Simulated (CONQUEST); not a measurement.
# Geometry relaxation, with input and output: Si

System: Si (C2/m, 4 atoms in the cell).
Method: Kohn-Sham DFT of a periodic cell, BLYP, PseudoDojo NC PBE, spin-polarised (CONQUEST 1.3).

The structure derives from a Materials Project entry. It belongs to a series of runs on one base structure; here: atoms moved at random by about 0.1 A.

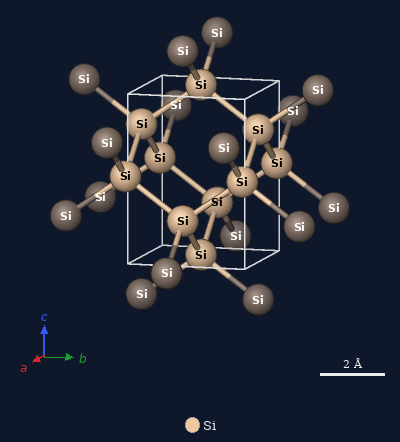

Fig. 1: The starting structure (ball-and-stick view of the cell of the calculation, seen slightly off an axis; neighbours outside the cell are drawn fainter).

**The input**
```
IO.Title Si
IO.Coordinates coords.dat
IO.FractionalAtomicCoords T
IO.Iprint 2
IO.Iprint_init 1
General.NumberOfSpecies 1
General.PseudopotentialType hamann
General.FunctionalType -106131
General.DifferentFunctional T
AtomMove.TypeOfRun cg
AtomMove.FullStress T
Grid.GridCutoff 80
DM.SolutionMethod diagon
Diag.MPMesh T
Diag.GammaCentred T
Diag.MPMeshX 5
Diag.MPMeshY 5
Diag.MPMeshZ 3
Diag.kT 0.00367493
minE.SCTolerance 1e-6
SC.MaxIters 100
IO.AtomChargeOutput T
Spin.SpinPolarised T
Spin.FixSpin F
SC.LinearMixingFactor 0.3
SC.MaxPulay 8
AtomMove.NumSteps 30
AtomMove.WriteExtXYZ T
AtomMove.OutputFreq 1
AtomMove.WriteXSF F
AtomMove.MaxForceTol 1e-3
AtomMove.CGLineMin safe
IO.DumpChargeDensity T
IO.DumpTotPot T
%block ChemicalSpeciesLabel
1 28.090 Si
%endblock
```

Machine: 1 thread of Intel Xeon (Sapphire Rapids), 16 GiB of memory available, shared host.

Launched with:
```bash
Conquest
```

**Log**
```
Simulation cell dimensions:     7.2741 a0 x     7.2741 a0 x    10.2871 a0

      Atomic coordinates (a0)
         Atom         X         Y         Z  Species
            1    3.4801    3.4501    0.1224        1
            2    7.1172    7.0871    5.2660        1
            3    3.5806    7.0433    7.8778        1
            4    7.2176    3.4062    2.7342        1

         Monkhorst-Pack mesh:   5 x   5 x   3 gamma-centred
        This calculation includes non-local pseudopotentials,
         with a maximum core radius of      7.12043063

    Job title: Si
    Job to be run: CG atomic relaxation

    Ground state search:
      Support functions represented with PAO basis
      1:1 PAO to SF mapping
      Spin-polarised electrons; population difference free
      Solving for the K matrix using diagonalisation
      Using Fermi-Dirac smearing

    Integration grid size:     32 x   32 x   48

    Integration grid spacing:  0.227 a0 x 0.227 a0 x 0.214 a0

    Number of species:  1
    --------------------------------------------------------
    |   #  mass (au)  Charge (e)  SF Rad (a0)  NSF  Label  |
    --------------------------------------------------------
    |   1     28.090       4.000        7.501    8  Si     |
    --------------------------------------------------------
          SCF tolerance:                 0.00000100
          SCF iterations:               100

    LibXC version:  6. 2. 2
    Using the GGA functional Becke 88
    Using the GGA functional Lee, Yang & Parr

           radial cut-off to be used is taken to be max PAO cut-off radius for this species:    7.120431

           greatest ang. mom. for making density from PAOs:  1
    Minimum blocs/proc is      768. Maximum blocs/proc is      768
    set_atom_dens: In set_atomic_density, electrons (spin=1):       8.000000000000
    set_atom_dens: In set_atomic_density, electrons (spin=2):       8.000000000000
 matrix_size & matrix_size_padH =           32          32

    Screened ion int: energy:     -10.920290049931 Ha

    cg_run: starting relaxation with safemin line minimisation
    cg_run: Tolerance:   0.0010 Ha/a0 Maximum steps:   30
      PulayMixSC: Starting Pulay mixing, A_up =  0.300 A_dn =  0.300
      PulayMixSC: Spin populations are to be relaxed.
          Harris-Foulkes Energy            :       -16.642748247109708 Ha
          Free Energy (E-TS)               :       -16.642772602477152 Ha
      PulayMixSC: Pulay iteration     1 residual:              0.38761E-02
          Harris-Foulkes Energy            :       -16.641086244935529 Ha
          Free Energy (E-TS)               :       -16.641117708896417 Ha
      PulayMixSC: Pulay iteration     2 residual:              0.26261E-02
          Harris-Foulkes Energy            :       -16.640162799610732 Ha
          Free Energy (E-TS)               :       -16.640214193774188 Ha
      PulayMixSC: Pulay iteration     3 residual:              0.26413E-03
          Harris-Foulkes Energy            :       -16.640142426828191 Ha
          Free Energy (E-TS)               :       -16.640189399568115 Ha
      PulayMixSC: Pulay iteration     4 residual:              0.20674E-04
          Harris-Foulkes Energy            :       -16.640141841033493 Ha
          Free Energy (E-TS)               :       -16.640189122202095 Ha
      PulayMixSC: Pulay iteration     5 residual:              0.19500E-05
          Harris-Foulkes Energy            :       -16.640141763065721 Ha
          Free Energy (E-TS)               :       -16.640189052497583 Ha
      PulayMixSC: Pulay iteration     6 residual:              0.10772E-05
          Harris-Foulkes Energy            :       -16.640141709594541 Ha
          Free Energy (E-TS)               :       -16.640189012670525 Ha
      PulayMixSC: Pulay iteration     7 residual:              0.32516E-07
      PulayMixSC: Reached SCF tolerance of  0.32516E-07 after      7 iterations
      | Number of electrons (u/d)=         8.000008        8.000008
      | GS Energy as E-(1/2)TS   =       -16.640165361132535 Ha
      | Free Energy as E-TS      =       -16.640189012670525 Ha
      |* Harris-Foulkes energy   =       -16.640141709594541 Ha
      |* DFT total energy        =       -16.640141709593422 Ha

      force: Forces on atoms (Ha/a0)
      force:  Atom   X              Y              Z
      force:     1   0.0132348060  -0.0066011534   0.0048433905
      force:     2   0.0132348060  -0.0066011534   0.0048433905
      force:     3  -0.0132111847   0.0064796850  -0.0048643935
      force:     4  -0.0132111847   0.0064796850  -0.0048643935

      force: Maximum force :        0.01323481(Ha/a0) on atom         1 in x direction
      force: Force Residual:        0.01553026 Ha/a0
      force: Total stress:         -8.50432789    -0.08460561     1.91397415 GPa
                            -0.08460561   -10.13567432     0.91258391
                             1.91397415     0.91258391    -8.85596951
      force: Average pressure:      9.16532391 GPa

      get_E_and_F: Change in energy during last step of electronic optimisation:  0.53471E-07

    GeomOpt - Iter:    0 MaxF:   0.01323481 Ha/a0 E:     -16.64014171 Ha dE:     0.00000000 Ha

    cg_run: gamma =   0.00000000

      safemin: seeking bracketing triplet of points

      PulayMixSC: Starting Pulay mixing, A_up =  0.300 A_dn =  0.300
      PulayMixSC: Spin populations are to be relaxed.
          Harris-Foulkes Energy            :       -16.640773784565894 Ha
          Free Energy (E-TS)               :       -16.640810815144821 Ha
      PulayMixSC: Pulay iteration     1 residual:              0.75761E-04
          Harris-Foulkes Energy            :       -16.640769478208149 Ha
          Free Energy (E-TS)               :       -16.640806007867276 Ha
      PulayMixSC: Pulay iteration     2 residual:              0.48131E-04
          Harris-Foulkes Energy            :       -16.640766794210350 Ha
          Free Energy (E-TS)               :       -16.640802586048082 Ha
      PulayMixSC: Pulay iteration     3 residual:              0.58821E-05
          Harris-Foulkes Energy            :       -16.640766847060974 Ha
          Free Energy (E-TS)               :       -16.640802618158418 Ha
      PulayMixSC: Pulay iteration     4 residual:              0.27125E-06
      PulayMixSC: Reached SCF tolerance of  0.27125E-06 after      4 iterations
      | Number of electrons (u/d)=         8.000008        8.000008
      | GS Energy as E-(1/2)TS   =       -16.640784732609696 Ha
      | Free Energy as E-TS      =       -16.640802618158418 Ha
      |* Harris-Foulkes energy   =       -16.640766847060974 Ha
      |* DFT total energy        =       -16.640766847096295 Ha
      get_E_and_F: Change in energy during last step of electronic optimisation: -0.52851E-07
      PulayMixSC: Starting Pulay mixing, A_up =  0.300 A_dn =  0.300
      PulayMixSC: Spin populations are to be relaxed.
          Harris-Foulkes Energy            :       -16.641273027559539 Ha
          Free Energy (E-TS)               :       -16.641301529224261 Ha
      PulayMixSC: Pulay iteration     1 residual:              0.76053E-04
          Harris-Foulkes Energy            :       -16.641268421479101 Ha
          Free Energy (E-TS)               :       -16.641296562667584 Ha
      PulayMixSC: Pulay iteration     2 residual:              0.48321E-04
          Harris-Foulkes Energy            :       -16.641265821454827 Ha
          Free Energy (E-TS)               :       -16.641293364612913 Ha
      PulayMixSC: Pulay iteration     3 residual:              0.59270E-05
          Harris-Foulkes Energy            :       -16.641265824377051 Ha
          Free Energy (E-TS)               :       -16.641293352146953 Ha
      PulayMixSC: Pulay iteration     4 residual:              0.27075E-06
      PulayMixSC: Reached SCF tolerance of  0.27075E-06 after      4 iterations
      | Number of electrons (u/d)=         8.000007        8.000007
      | GS Energy as E-(1/2)TS   =       -16.641279588262002 Ha
      | Free Energy as E-TS      =       -16.641293352146953 Ha
      |* Harris-Foulkes energy   =       -16.641265824377051 Ha
      |* DFT total energy        =       -16.641265824413047 Ha
      get_E_and_F: Change in energy during last step of electronic optimisation: -0.29222E-08
      PulayMixSC: Starting Pulay mixing, A_up =  0.300 A_dn =  0.300
      PulayMixSC: Spin populations are to be relaxed.
          Harris-Foulkes Energy            :       -16.641913642274627 Ha
          Free Energy (E-TS)               :       -16.641932842227103 Ha
      PulayMixSC: Pulay iteration     1 residual:              0.15260E-03
          Harris-Foulkes Energy            :       -16.641894191192726 Ha
          Free Energy (E-TS)               :       -16.641913097798483 Ha
      PulayMixSC: Pulay iteration     2 residual:              0.96940E-04
          Harris-Foulkes Energy            :       -16.641881551258344 Ha
          Free Energy (E-TS)               :       -16.641900008304400 Ha
      PulayMixSC: Pulay iteration     3 residual:              0.11911E-04
          Harris-Foulkes Energy            :       -16.641881523163370 Ha
          Free Energy (E-TS)               :       -16.641899969195908 Ha
      PulayMixSC: Pulay iteration     4 residual:              0.53834E-06
      PulayMixSC: Reached SCF tolerance of  0.53834E-06 after      4 iterations
      | Number of electrons (u/d)=         8.000007        8.000007
      | GS Energy as E-(1/2)TS   =       -16.641890746179641 Ha
      | Free Energy as E-TS      =       -16.641899969195908 Ha
      |* Harris-Foulkes energy   =       -16.641881523163370 Ha
      |* DFT total energy        =       -16.641881523306616 Ha
      get_E_and_F: Change in energy during last step of electronic optimisation:  0.28095E-07
      PulayMixSC: Starting Pulay mixing, A_up =  0.300 A_dn =  0.300
      PulayMixSC: Spin populations are to be relaxed.
          Harris-Foulkes Energy            :       -16.641668544502021 Ha
          Free Energy (E-TS)               :       -16.641688637457982 Ha
      PulayMixSC: Pulay iteration     1 residual:              0.30617E-03
          Harris-Foulkes Energy            :       -16.641588574679790 Ha
          Free Energy (E-TS)               :       -16.641609321500166 Ha
      PulayMixSC: Pulay iteration     2 residual:              0.19428E-03
          Harris-Foulkes Energy            :       -16.641534581703326 Ha
          Free Energy (E-TS)               :       -16.641556598518800 Ha
      PulayMixSC: Pulay iteration     3 residual:              0.23819E-04
          Harris-Foulkes Energy            :       -16.641534424460669 Ha
          Free Energy (E-TS)               :       -16.641556470640410 Ha
      PulayMixSC: Pulay iteration     4 residual:              0.10653E-05
          Harris-Foulkes Energy            :       -16.641534453781354 Ha
          Free Energy (E-TS)               :       -16.641556499630685 Ha
      PulayMixSC: Pulay iteration     5 residual:              0.23123E-06
      PulayMixSC: Reached SCF tolerance of  0.23123E-06 after      5 iterations
      | Number of electrons (u/d)=         8.000007        8.000007
      | GS Energy as E-(1/2)TS   =       -16.641545476706021 Ha
      | Free Energy as E-TS      =       -16.641556499630685 Ha
      |* Harris-Foulkes energy   =       -16.641534453781354 Ha
      |* DFT total energy        =       -16.641534453806084 Ha
      get_E_and_F: Change in energy during last step of electronic optimisation: -0.29321E-07

      safemin: Interpolating minimum

      PulayMixSC: Starting Pulay mixing, A_up =  0.300 A_dn =  0.300
      PulayMixSC: Spin populations are to be relaxed.
          Harris-Foulkes Energy            :       -16.642061664151633 Ha
          Free Energy (E-TS)               :       -16.642078574293308 Ha
      PulayMixSC: Pulay iteration     1 residual:              0.20360E-03
          Harris-Foulkes Energy            :       -16.642026806370495 Ha
          Free Energy (E-TS)               :       -16.642043657658405 Ha
      PulayMixSC: Pulay iteration     2 residual:              0.12929E-03
          Harris-Foulkes Energy            :       -16.642003389364458 Ha
          Free Energy (E-TS)               :       -16.642020213325605 Ha
      PulayMixSC: Pulay iteration     3 residual:              0.15909E-04
          Harris-Foulkes Energy            :       -16.642003366699022 Ha
          Free Energy (E-TS)               :       -16.642020190791744 Ha
      PulayMixSC: Pulay iteration     4 residual:              0.71471E-06
      PulayMixSC: Reached SCF tolerance of  0.71471E-06 after      4 iterations
      | Number of electrons (u/d)=         8.000007        8.000007
      | GS Energy as E-(1/2)TS   =       -16.642011778745381 Ha
      | Free Energy as E-TS      =       -16.642020190791744 Ha
      |* Harris-Foulkes energy   =       -16.642003366699022 Ha
      |* DFT total energy        =       -16.642003366960360 Ha

      force: Forces on atoms (Ha/a0)
      force:  Atom   X              Y              Z
      force:     1   0.0002580216   0.0006905935   0.0005081201
      force:     2   0.0002580216   0.0006905935   0.0005081201
      force:     3  -0.0002098938  -0.0007962840  -0.0005788358
      force:     4  -0.0002098938  -0.0007962840  -0.0005788358

      force: Maximum force :        0.00079628(Ha/a0) on atom         4 in y direction
      force: Force Residual:        0.00095259 Ha/a0
      force: Total stress:         -9.12026209     0.00643030     0.05673906 GPa
                             0.00643030    -9.40645633    -0.09844511
                             0.05673906    -0.09844511    -8.71696166
      force: Average pressure:      9.08122670 GPa

      get_E_and_F: Change in energy during last step of electronic optimisation:  0.22665E-07
      safemin: exit after    5 iterations with energy      -16.6420033667 Ha

      Simulation cell dimensions:     7.2741 a0 x     7.2741 a0 x    10.2871 a0

      Atomic coordinates (a0)
         Atom         X         Y         Z  Species
            1    3.5296    3.4254    0.1405        1
            2    7.1667    7.0625    5.2841        1
            3    3.5312    7.0675    7.8596        1
            4    7.1683    3.4304    2.7160        1

    GeomOpt - Iter:    1 MaxF:   0.00079628 Ha/a0 E:     -16.64200337 Ha dE:    -0.00186166 Ha

    Force Residual:              0.00095259 Ha/a0
    Maximum force:               0.00079628 Ha/a0
    Force tolerance:             0.00100000 Ha/a0
    Energy change:              -0.00186166 Ha

    GeomOpt converged in    1 iterations
    cg_run: maximum force below threshold:      0.00080 Ha/a0

    BIBLIOGRAPHY: Please consider citing the following references in the conquest.bib file

    CONQUEST:         Bowler2002pt, Miyazaki2004, Nakata2020
    Basis:            Bowler2019
    DM:               Bowler:2006xr
    Pseudopotentials: Hamann2013, Bowler2019
    XC references from LibXC:
      C. Lee, W. Yang, and R. G. Parr.,  Phys. Rev. B 37, 785 (1988)

    Warnings written to file Conquest_warnings; please check
```

**File coord_next.dat**
```
      7.27408282840000009      0.00000000000000000      0.00000000000000000
      0.00000000000000000      7.27408282840000009      0.00000000000000000
      0.00000000000000000      0.00000000000000000     10.28710658890000040
       4
      0.48523155980405980      0.47090757101116337      0.01366005171804451     1  T  T  T
      0.98523155980405741      0.97090757101116321      0.51366005171803952     1  T  T  T
      0.48545157955181167      0.97159800458375700      0.76402231595373682     1  T  T  T
      0.98545157955180895      0.47159800458375539      0.26402231595373210     1  T  T  T
```

**Trajectory as extended XYZ (Å, eV, eV/Å), 2 frames, from step=0 to step=1**
```
4
Lattice="3.8493 0.0000 0.0000 0.0000 3.8493 0.0000 0.0000 0.0000 5.4437" Properties=species:S:1:pos:R:3:forces:R:3 step=0 energy=-452.80132
Si    1.8416    1.8257    0.0648    0.6806  -0.3394   0.2491
Si    3.7662    3.7504    2.7866    0.6806  -0.3394   0.2491
Si    1.8948    3.7271    4.1687   -0.6793   0.3332  -0.2501
Si    3.8194    1.8025    1.4469   -0.6793   0.3332  -0.2501
4
Lattice="3.8493 0.0000 0.0000 0.0000 3.8493 0.0000 0.0000 0.0000 5.4437" Properties=species:S:1:pos:R:3:forces:R:3 step=1 energy=-452.85198
Si    1.8678    1.8127    0.0744    0.0133   0.0355   0.0261
Si    3.7924    3.7373    2.7962    0.0133   0.0355   0.0261
Si    1.8686    3.7400    4.1591   -0.0108  -0.0409  -0.0298
Si    3.7933    1.8153    1.4373   -0.0108  -0.0409  -0.0298
```

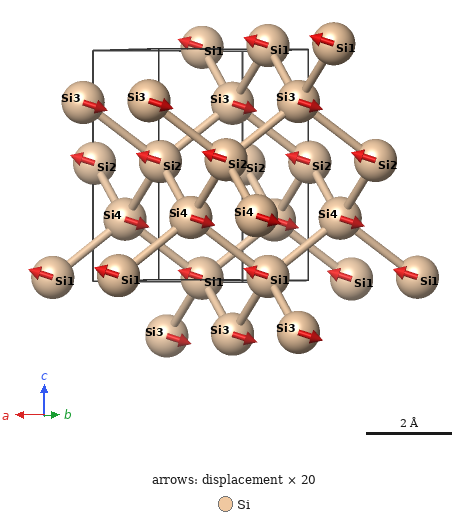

Fig. 2: The starting structure with the displacements as red arrows, magnified 20 times (ball-and-stick view of the cell of the calculation, repeated 1 × 2 × 1, with bonded neighbours outside it, seen at an oblique angle). Over 1 geometry step the energy falls by 50.7 meV per cell of the calculation. The largest force component goes from 0.68 to 0.041 eV/Å. The largest moves, 0.031 Å, are those of Si1, Si2, Si3 and Si4. The cell doesn't change. Distances before and after: Si1–Si4 2.413 → 2.359 Å, Si1–Si3 2.327 → 2.358 Å. Among the angles that change: Si3–Si1–Si4 111.6° → 109.4°, Si3–Si1–Si4 107.3° → 109.5°. The space group (tolerance 0.01 Å) goes from C2/m (No. 12) to Fd-3m (No. 227). (Atoms are counted from 1 in the order of the input.)

**Results in brief**

- outcome: converged
- space group (tolerance 0.01 Å): C2/m (12) → Fd-3m (227)
- electrons treated: 16
- free energy: −452.8524 eV
- Fermi energy: −3.764 eV
- gap on the k-point mesh: 1.16 eV
- net moment of the cell: 0.00 μB
- pressure: 9.08 GPa
- final volume: 80.66 Å³
- largest force (length of the vector) at the end: 0.052 eV/Å
- final cell: a = 3.849 Å, b = 3.849 Å, c = 5.444 Å, α = 90.00°, β = 90.00°, γ = 90.00°
- wall time: 46 s
- peak memory: 0.29 GiB

**Notes**

Further notes kept with the run: read_and_write: Functional in input file differs to pseudopotential but proceeding: -106131 101. Points of doubt noted for this run: potential of other functional; small atomic basis. The cell is under a pressure of 9.1 GPa at this level, so it is not at its volume of zero pressure.
